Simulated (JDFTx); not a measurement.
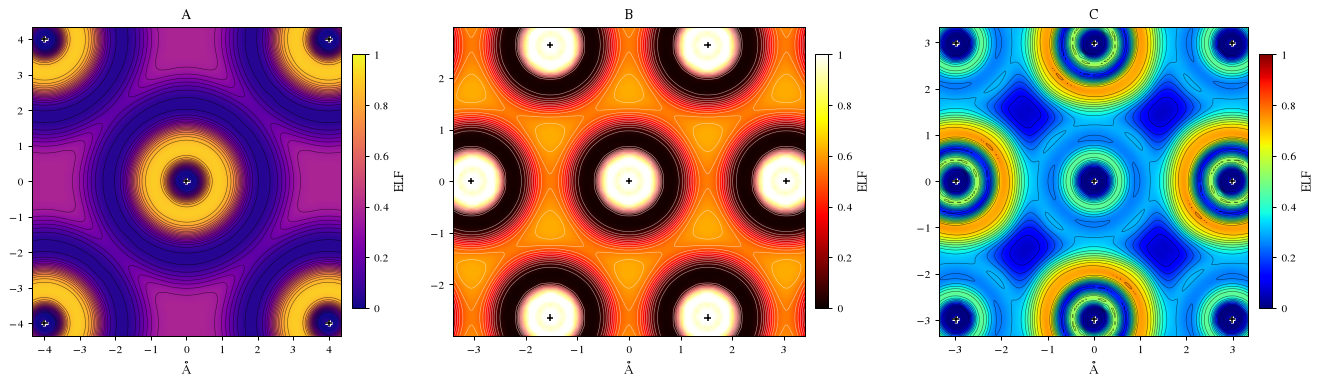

The electron localisation function of 3 systems, each on a plane through atoms (crosses mark nuclei in the plane).

All numbers below come from Kohn-Sham DFT of a periodic cell, PBE, PseudoDojo-SR-PBE-0.5-standard in JDFTx 1.7.0 (patched build).

System 1: Cs, the (001) plane of the conventional cell. Space group Fm-3m; a cell that goes back to a database of computed crystals (as listed there, or changed since), not necessarily the ambient phase.

```xyz
4
Lattice="8.0006 0.0000 0.0000 0.0000 8.0006 0.0000 0.0000 0.0000 8.0006" Properties=species:S:1:pos:R:3 pbc="T T T"
Cs    0.0000    0.0000    0.0000
Cs    4.0003    4.0003    0.0000
Cs    4.0003    0.0000    4.0003
Cs    0.0000    4.0003    4.0003
```

System 2: SnSe, the (010) plane of the conventional cell. Space group Fm-3m; computed pressure about 2 GPa in this cell.

System 3: Li, the (111) plane of the conventional cell. Space group Fm-3m.

```
Li
1.0
     4.31410    0.00000    0.00000
     0.00000    4.31410    0.00000
     0.00000    0.00000    4.31410
Li
4
Direct
  0.00000 0.00000 0.00000
  0.50000 0.50000 0.00000
  0.50000 0.00000 0.50000
  0.00000 0.50000 0.50000
```

Q: Match each panel to its system.

A: Panel A is system 1, Cs: the plane holds Cs. Cs–Cs (5.66 Å): the ELF is about 0.15 at the midpoint: no shared electron pair shows on this line. Panel B is system 3, Li: the plane holds Li. Li–Li (3.05 Å): the ELF reaches about 0.55 near the midpoint. Panel C is system 2, SnSe: the plane holds Sn and Se. Sn–Se (2.99 Å): the ELF is about 0.40 at the midpoint.

Run times: 3 timed runs behind this (PBE equation of state) took 4.3 s to 1.7 min of wall time each, on one thread of various Arm Neoverse and Intel Xeon processors. Launch command of the longest: `jdftx -c 1 -i SnSe.in -o SnSe.out`. The hosts were shared with other jobs, which can slow a run.
